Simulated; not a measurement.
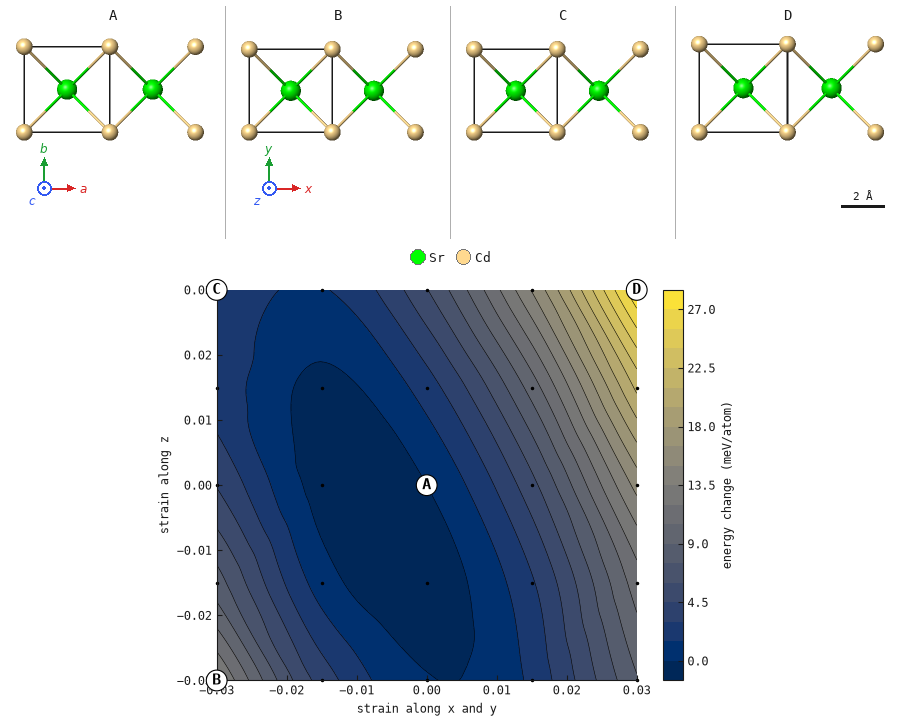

Solid SrCd (Pm-3m): the cell is strained equally along x and y and separately along z, with the atoms kept at their fractional coordinates. x, y and z are the Cartesian axes of the input. The map is interpolated between the computed points (dots). The lettered frames are marked on it. Style: ball-and-stick. Shown: the cell of the calculation, repeated 2 × 1 × 2 with one cell outlined, along the c axis.

Computed with an electronic-structure code, DFT PBEsol, scalar-relativistic, plane waves, PAW. Set-up: plane-wave cutoff 420 eV; k-point mesh 12 × 12 × 12; occupations gaussian; smearing width 0.15 eV; no spin polarisation. Energies (free energies at the smearing named) are counted from the cell as listed in its source, which wasn't relaxed.

Q: Describe the energy landscape.

A: In pairs of (strain along x and y; strain along z): the lowest computed point lies at (0.000, −0.015) (−0.8 meV/atom), the highest at (0.030, 0.030) (28.4 meV/atom). The valley is tilted: raising the in-plane strain is made harder by raising the strain along z. Over the ranges scanned the energy rises more along the first axis, the in-plane strain. The pressure runs from −2.4 GPa at (0.030, 0.030) to 2.3 GPa at (−0.030, −0.030). The frames lie at A (0.000, 0.000): 0.0 meV/atom, B (−0.030, −0.030): 13.8 meV/atom, C (−0.030, 0.030): 2.2 meV/atom, D (0.030, 0.030): 28.4 meV/atom.

The computed points:

Rows: strain along x and y; columns: strain along z; values in meV/atom.

```tsv
	−0.030	−0.015	0.000	0.015	0.030
−0.030	13.8	8.2	4.4	2.4	2.2
−0.015	3.9	0.8	−0.6	−0.4	1.4
0.000	0.1	−0.8	0.0	2.3	5.9
0.015	1.9	2.8	5.5	9.7	15.1
0.030	8.8	11.3	15.5	21.3	28.4
```

Run times: 24 of the runs behind this (PBEsol single point; inputs of 2 atoms) took 5 to 19 s of wall time each (median 13 s), on one thread of Arm Neoverse V1. Launch command: `dft run input.yaml --threads 1 --pin off --max-ram 2560MiB --backend cpu --events-out ev --progress --plain --runs-dir out`. The hosts were shared, so the times are rough. The program was a development build.
